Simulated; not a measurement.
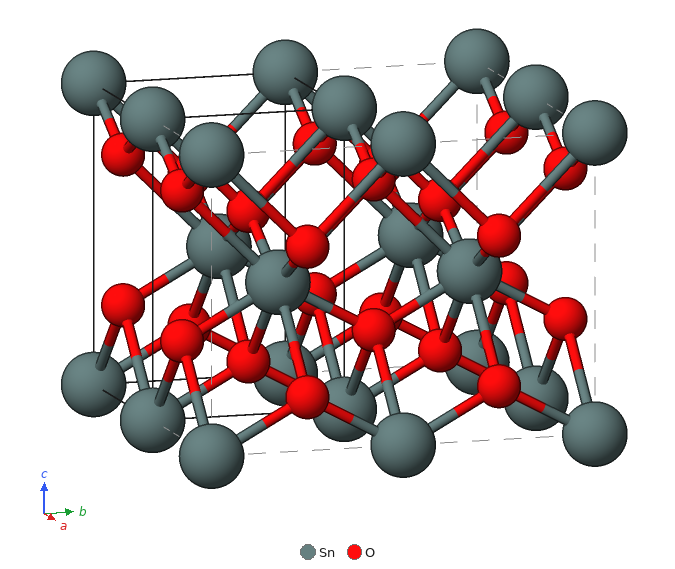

Crystal structure, ball-and-stick style, seen slightly off an axis. Shown are 2×2×1 repeats of the conventional unit cell, one of them outlined in solid lines. Cell: a = 3.549 Å, b = 3.549 Å, c = 5.427 Å, α = 90.00°, β = 90.00°, γ = 90.00°.

Summary of the structure:

The formula is SnO2. The atoms follow space group P4_2/nmc (No. 137); the Bravais lattice is primitive tetragonal. One cell contains 2 Sn, 4 O, 6 atoms in all. Numbers of contacts at bonding distance: Sn 8 and O 4.

It goes back to a structure listed in the Materials Project, with elements exchanged, so it need not be a known form of the compound. Atoms and cell were optimised with the program, DFT r2SCAN, scalar-relativistic, plane waves, PAW.

A run of the r2SCAN cell relaxation behind this (6 atoms in its input) needed 15 s of wall time on one thread of Intel Xeon 6975P-C (Granite Rapids), with a peak memory of 0.59 GiB. The host was shared, and the program was a development build.
